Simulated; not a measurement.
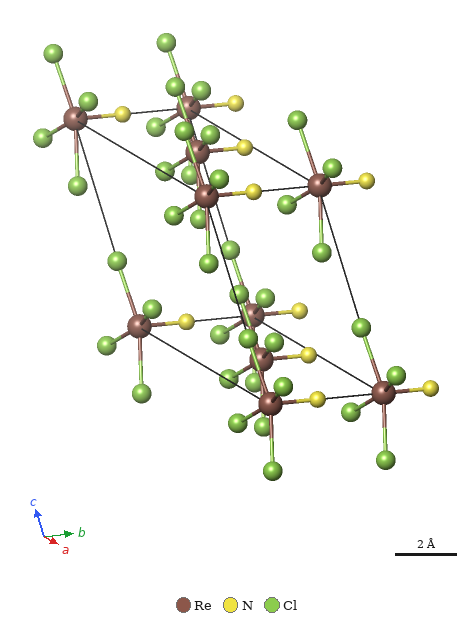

The structure (ball-and-stick view of the cell 2 times as large as that of the calculation, set on its symmetry axes, seen slightly off an axis). An atom can appear more than once, as a periodic image.

## Run report: ReNCl4, band-structure calculation (part 1 of 2)

System: ReNCl4 (C2, 6 atoms in the cell).
Method: DFT, PBE, plane waves, PAW, no spin polarisation.

The structure derives from a Materials Project entry. The geometry comes from this level: r2scan-rvv10 (a point of a series of strains). It belongs to a series of runs on one base structure; here: uniaxial_y strain -2.5%. Figures and captions count atoms from 1; the log counts them from 0 in places.

Input:
```yaml
crystal:
  lattice:
    - [-4.1083883517, 4.0073219982, 2.0013884908]
    - [4.1083883517, -4.0073219982, 2.0013884908]
    - [4.1083883517, 4.0073219982, -2.0013884908]
  atoms:
    - { symbol: Re, position: [0.0153351226, 0.0153351226, 0.0] }
    - { symbol: "N", position: [0.4313927941, 0.4313927941, 0.0] }
    - { symbol: Cl, position: [0.1980913489, 0.8507770089, 0.195111783] }
    - { symbol: Cl, position: [0.8496425139, 0.6629070122, 0.6579330174] }
    - { symbol: Cl, position: [1.0049739948, 0.1917094965, 0.3420669826] }
    - { symbol: Cl, position: [0.6556652259, 1.0029795659, 0.804888217] }
kpoints:
  mp_grid: { grid: [8, 8, 8] }
  band_path:
    path:
      - [0.0, 0.0, 0.0]
      - [-0.5, 0.5, 0.0]
      - [-0.5, 0.5, 0.5]
      - [-0.3093280161, -0.3093280161, 0.3093280161]
      - [-0.6906719839, 0.3093280161, 0.6906719839]
      - [-0.75, 0.25, 0.25]
      - [-0.5, 0.0, 0.5]
      - [0.125, 0.125, -0.125]
      - [0.291667, 0.291667, 0.208333]
    npoints: 1
hamiltonian:
  xc: pbe
scf:
  occupations: { method: fermi_dirac, width: 0.02 }
  n_extra_bands: 5
output:
  forces: true
  stress: true
  eigenvalues: true
  write_density: true
  write_potential: true
  elf: true
  volumetric_format: npy
```

Run as:
```bash
dft run input.yaml --threads 4 --pin off --max-ram 4608MiB --backend cpu --events-out ev --progress --plain --runs-dir out
```

Log:
```
scf.n_extra_bands = 5 over 24 filled bands (N_el = 48.0): the run solves 29 bands
Engine: dft, aarch64-unknown-linux-gnu
Pseudopotentials: kind: paw
Pseudopotential: Re, paw, valence charge 15, recommended cutoff 420 eV (normal), Re.paw
Pseudopotential: N, paw, valence charge 5, recommended cutoff 420 eV (normal), N.paw
Pseudopotential: Cl, paw, valence charge 7, recommended cutoff 420 eV (normal), Cl.paw
Functional definition: PBE
  parameter kappa = 0.804
  parameter beta = 0.06672455060314922
  exchange = pbe_x(kappa = kappa, mu = beta*pi^2/3)
  correlation = pbe_c(beta = beta)
Crystal: 6 atoms, lattice volume = 131.801 Å³
Basis set: ecut = 420 eV, 2555 PW (Γ), exchange–correlation on 90×90×90 points (8 copies of the dense FFT grid, shifted against one another)
Bands: 29, of which v1, the nominal top of the filled ones, is band 24 counted from 1 (23 counted from 0)
Symmetry: 2 space group operations
Space group: C2 (ITA 5), of the structure as read, at distance tolerance 5.1e-5 Å
k-points: 150 of 512 (time reversal used)
Non-local potential: Re, projectors of the file, l = 0: 3, l = 1: 2, l = 2: 2, l = 3: 1
Non-local potential: N, projectors of the file, l = 0: 2, l = 1: 2, l = 2: 1
Non-local potential: Cl, projectors of the file, l = 0: 2, l = 1: 2, l = 2: 2
PAW form: soft (Blöchl's): semilocal exchange-correlation on the pseudo side does not see the compensation charge
PAW one-centre angular grid: Re, 590 points (default); XC on 64 Gauss nodes
PAW one-centre angular grid: N, 110 points (default); XC on 64 Gauss nodes
PAW one-centre angular grid: Cl, 110 points (default); XC on 64 Gauss nodes
Initial density: superposition of atomic densities (neutral atoms: chi_scale 0, normalization atom), corrected by the library's trained network
Initial wavefunctions: pseudopotential atomic-orbital guess
Functional: x = pbe(κ = 0.804, μ = 0.2195149727645171), c = pbe(β = 0.06672455060314922)
SCF iter   1: F=—  HF=-15572.556587 eV  |F-HF|=—  |Δ(HF+E_count)|=         —  Δρ=1.06e-2  dr2=1.52e-1  ethr=1.77e-3  ⟨swp⟩=7.0  Hψ=20334  notcnv=0
preconditioner: auto → Resta (q_TF=auto, 2.306 Å⁻¹)  ε∞=6.4  [insulator: Δε(μ)=1.092 eV  Ē_g=8.816 eV  σ=0.020 eV  W_gap=1.00  n_scr=20 (ndim 8)  ℏωp=20.5 eV  f_vac=0.034  D(μ)=0.00/eV (n_scr^D=0)  ε∞_Penn≈6.4]
SCF iter   2: F=—  HF=-15572.536340 eV  |F-HF|=—  |Δ(HF+E_count)|=   2.02e-2  Δρ=7.32e-3  dr2=6.77e-2  ethr=3.16e-4  ⟨swp⟩=2.0  Hψ=8531  notcnv=0  defer=149
SCF iter   3: F=—  HF=-15572.526583 eV  |F-HF|=—  |Δ(HF+E_count)|=   9.76e-3  Δρ=3.24e-3  dr2=9.60e-3  ethr=1.41e-4  ⟨swp⟩=2.1  Hψ=7212  notcnv=0  defer=149
SCF iter   4: F=—  HF=-15572.523977 eV  |F-HF|=—  |Δ(HF+E_count)|=   2.61e-3  Δρ=5.89e-4  dr2=4.75e-4  ethr=2.00e-5  ⟨swp⟩=2.5  Hψ=8665  notcnv=0  defer=147
SCF iter   5: F=—  HF=-15572.523941 eV  |F-HF|=—  |Δ(HF+E_count)|=   3.67e-5  Δρ=1.11e-4  dr2=2.71e-5  ethr=9.90e-7  ⟨swp⟩=2.0  Hψ=7844  notcnv=0  defer=147
SCF iter   6: F=—  HF=-15572.523901 eV  |F-HF|=—  |Δ(HF+E_count)|=   4.01e-5  Δρ=2.63e-5  dr2=1.32e-6  ethr=5.65e-8  ⟨swp⟩=2.9  Hψ=7836  notcnv=0  defer=147
SCF iter   7: F=—  HF=-15572.523902 eV  |F-HF|=—  |Δ(HF+E_count)|=   1.40e-6  Δρ=7.08e-6  dr2=1.07e-7  ethr=2.75e-9  ⟨swp⟩=2.0  Hψ=6831  notcnv=0  defer=147
SCF iter   8: F=-15572.523902 eV  HF=-15572.523902 eV  |F-HF|=3.58e-8  |Δ(HF+E_count)|=   6.39e-8  Δρ=5.40e-6  dr2=5.57e-8  ethr=2.08e-10  ⟨swp⟩=12.8  Hψ=29680  notcnv=0
SCF 1 converged in 8 iterations: F = -15572.523902 eV  dr2 = 5.57e-8
  greatest PAW one-centre occupation: 1.000 electrons in one spin orbital (limit 2), on the Re atom at site 0 (counted from 0), in its partial waves of l = 0
NSCF: frozen V_eff on 9 k-points
SCF converged after 8 iterations
Free energy (F): -15572.523902 eV
Harris-Foulkes:  -15572.523902 eV  (|F-HF|=3.58e-8)
Internal energy: -15572.523902 eV  (E = F + TS)
E sigma→0 (E₀):  -15572.523902 eV
Fermi energy:    3.963758 eV
--- Per-component energies (eV) ---
  E_band       = -454.419401
  E_kinetic    = 1307.759349
  E_local      = -3547.451566  (includes V_loc(G=0)·N_el)
  E_nonlocal   = 208.192480
  E_hartree    = 1293.476055
  E_xc         = -887.939904
  E_vxc        = -862.003078  (∫ρ·V_xc dr)
  E_paw        = -11421.572519  (= ΣΔE_a)
  E_vpaw       = -147.864725  (= ΣTr[D̂ρ^β])
  E_aug_tail   = 0.000382  (compensation charges beyond the density's cutoff)
  E_ewald      = -2524.988179
  E_smearing   = -0.000000  (= −TS)
  E_closure    = -0.000000  (closes the sum)
  Σ components = -15572.523902   (vs F -15572.523902, Δ=0.00e0)
--- Forces (eV/Å), atoms counted from 1 ---
  atom   1  Re     0.00000000    -0.00000000    -0.84759418
  atom   2  N      0.00000000     0.00000000     0.86950488
  atom   3  Cl    -0.02980844     0.13015872    -0.00520604
  atom   4  Cl    -0.13177098    -0.03094925    -0.00569354
  atom   5  Cl     0.13177098     0.03094925    -0.00569354
  atom   6  Cl     0.02980844    -0.13015872    -0.00520604
  max |Σ_I F_I| component: 1.12e-4 eV/Å
--- Stress (GPa, compression-positive) ---
        3.151182      -0.028182       0.000000
       -0.028183       3.430715       0.000000
        0.000000       0.000000       4.308358
  P = ⅓ Tr σ = 3.6301 GPa (36.301 kbar)
--- Band table (eV; the first three rows and the last of 150) ---
  k-point 0: bands = ["-77.1628", "-39.1686", "-39.0372", "-39.0336", "-11.2333", "-10.1009", "-9.9512", "-9.9317", "-9.8654", "-1.2632", "-0.9243", "-0.1265", "0.3010", "0.3418", "0.6251", "0.7081", "1.9117", "2.4578", "2.5075", "2.5799", "2.6679", "3.1624", "3.1752", "3.2019", "4.4279", "6.2529", "6.2682", "7.9658", "8.0162"]
  k-point 1: bands = ["-77.1628", "-39.1687", "-39.0372", "-39.0336", "-11.2055", "-10.1258", "-10.0020", "-9.9137", "-9.8460", "-1.2269", "-0.8724", "-0.2112", "0.3043", "0.3678", "0.6137", "0.7594", "1.8609", "2.4260", "2.5090", "2.6441", "2.7296", "2.9413", "3.1813", "3.2471", "4.4820", "6.2475", "6.2594", "7.9798", "8.0375"]
  k-point 2: bands = ["-77.1628", "-39.1687", "-39.0372", "-39.0336", "-11.1294", "-10.1996", "-10.0830", "-9.8790", "-9.8271", "-1.1560", "-0.7407", "-0.2878", "0.2414", "0.3859", "0.5424", "0.9509", "1.7544", "2.3566", "2.4973", "2.6543", "2.7642", "2.8509", "3.1491", "3.2102", "4.5892", "6.2396", "6.2469", "8.0046", "8.0730"]
  k-point 149: bands = ["-77.1628", "-39.1687", "-39.0373", "-39.0336", "-10.7593", "-10.3087", "-10.2219", "-10.1646", "-9.7597", "-1.1563", "-0.8382", "0.3596", "0.3864", "0.4061", "1.0573", "1.1267", "1.2997", "1.8176", "1.9098", "2.7920", "2.7945", "2.8211", "2.9287", "3.3162", "4.8471", "6.2821", "6.2971", "7.7582", "7.9948"]
```

File bands.tsv:
```
# k_distance	band_0	band_1	band_2	band_3	band_4	band_5	band_6	band_7	band_8	band_9	band_10	band_11	band_12	band_13	band_14	band_15	band_16	band_17	band_18	band_19	band_20	band_21	band_22	band_23	band_24	band_25	band_26	band_27	band_28
# fermi_ev = 3.963758
# lock_threshold_ev = 1e-6
# [0, 0, 0] at k_distance = 0.000000
# [-0.5, 0.5, 0] at k_distance = 0.547570
# [-0.5, 0.5, 0.5] at k_distance = 1.095139
# [-0.3093280161, -0.3093280161, 0.3093280161] at k_distance = 2.331175
# [-0.6906719839, 0.3093280161, 0.6906719839] at k_distance = 3.181760
# [-0.75, 0.25, 0.25] at k_distance = 3.760140
# [-0.5, 0, 0.5] at k_distance = 4.152122
# [0.125, 0.125, -0.125] at k_distance = 5.389931
# [0.291667, 0.291667, 0.208333] at k_distance = 6.147301
# levels_relative_to = fermi_ev
# free_energy_ev = -15572.523902
# largest_residual_norms_ev = 7.818e-4 2.693e-4 2.071e-4 2.119e-4 8.986e-4 5.176e-4 6.358e-4 5.106e-4 8.681e-4 1.391e-3 1.792e-3 1.380e-3 1.943e-3 1.925e-3 4.163e-4 4.291e-4 4.117e-4 1.772e-3 2.014e-3 1.890e-3 1.881e-3 1.814e-3 1.672e-3 1.804e-3 1.515e-3 6.645e-4 6.399e-4 9.849e-4 1.130e-3
0.000000	-81.126586	-43.132408	-43.000923	-42.997358	-15.197096	-14.064698	-13.914909	-13.895465	-13.829124	-5.226935	-4.888075	-4.090239	-3.662789	-3.621944	-3.338619	-3.255614	-2.052015	-1.505972	-1.456251	-1.383883	-1.295811	-0.801354	-0.788529	-0.761863	0.464099	2.289172	2.304400	4.002058	4.052414
0.547570	-81.126588	-43.132450	-43.000951	-42.997409	-14.958006	-14.310232	-14.139809	-13.783778	-13.777497	-5.002690	-4.657227	-3.958792	-3.898327	-3.587560	-3.529629	-2.879080	-2.328197	-1.791317	-1.659709	-1.166508	-1.154820	-0.978345	-0.950414	-0.886210	0.760101	2.258687	2.291154	4.035344	4.124746
1.095139	-81.126586	-43.132441	-43.001035	-42.997382	-14.723023	-14.272458	-14.185651	-14.128401	-13.723470	-5.120039	-4.801954	-3.604132	-3.577351	-3.557610	-2.906456	-2.837049	-2.664040	-2.146150	-2.053948	-1.171761	-1.169211	-1.142676	-1.035078	-0.647539	0.883292	2.318386	2.333319	3.794462	4.031002
2.331175	-81.126553	-43.142409	-42.999976	-42.996406	-14.576476	-14.150494	-14.035201	-13.995384	-13.006977	-5.815802	-4.957046	-4.904047	-4.781264	-4.740217	-3.930893	-3.054978	-2.439859	-2.100170	-1.963515	-1.668124	-1.636002	-0.823643	-0.727872	-0.618808	0.819305	3.462624	3.601549	3.764744	5.941402
3.181760	-81.126553	-43.142409	-42.999976	-42.996406	-14.576476	-14.150494	-14.035201	-13.995384	-13.006977	-5.815802	-4.957046	-4.904047	-4.781264	-4.740217	-3.930893	-3.054978	-2.439859	-2.100170	-1.963515	-1.668124	-1.636002	-0.823643	-0.727872	-0.618808	0.819305	3.462624	3.601549	3.764744	5.941402
3.760140	-81.126549	-43.143956	-42.999812	-42.996216	-14.633372	-14.074757	-14.000603	-13.985184	-12.818932	-6.188533	-5.023195	-5.012035	-4.822540	-4.576113	-4.102321	-3.022681	-2.989781	-2.039201	-1.914561	-1.850235	-1.722395	-0.826593	-0.550370	-0.494184	0.882845	3.768253	3.771758	4.076464	6.206464
4.152122	-81.126549	-43.143983	-42.999842	-42.996240	-14.650297	-14.092013	-14.001296	-13.943549	-12.818422	-6.183287	-5.196791	-5.065159	-4.667023	-4.628718	-4.061742	-3.050585	-2.956260	-2.417368	-1.955217	-1.151839	-1.072774	-0.997213	-0.852630	-0.802309	0.842557	3.727297	3.792182	3.982798	6.094170
5.389931	-81.126567	-43.138196	-43.000369	-42.996813	-14.986854	-14.061617	-13.913819	-13.895842	-13.402505	-5.180846	-4.761067	-4.609719	-4.417570	-4.322406	-4.206688	-3.242705	-2.839066	-1.623000	-1.434907	-1.377816	-1.262923	-1.040415	-0.701113	-0.637300	0.558616	2.841365	3.019458	3.954960	5.308492
6.147301	-81.126551	-43.143190	-42.999892	-42.996297	-14.652682	-14.080556	-14.061931	-13.926663	-12.911737	-5.969321	-4.983779	-4.932685	-4.822111	-4.579985	-4.078319	-3.147064	-2.874217	-2.000581	-1.940294	-1.783646	-1.678977	-0.843029	-0.615088	-0.473535	0.880217	3.625658	3.650446	4.073631	6.165359
```

The PBE single point behind this (6 atoms in its input) needed 19 s on 4 threads of Arm Neoverse V1, with a peak memory of 0.73 GiB. The host was shared with other jobs. The program was a development build.
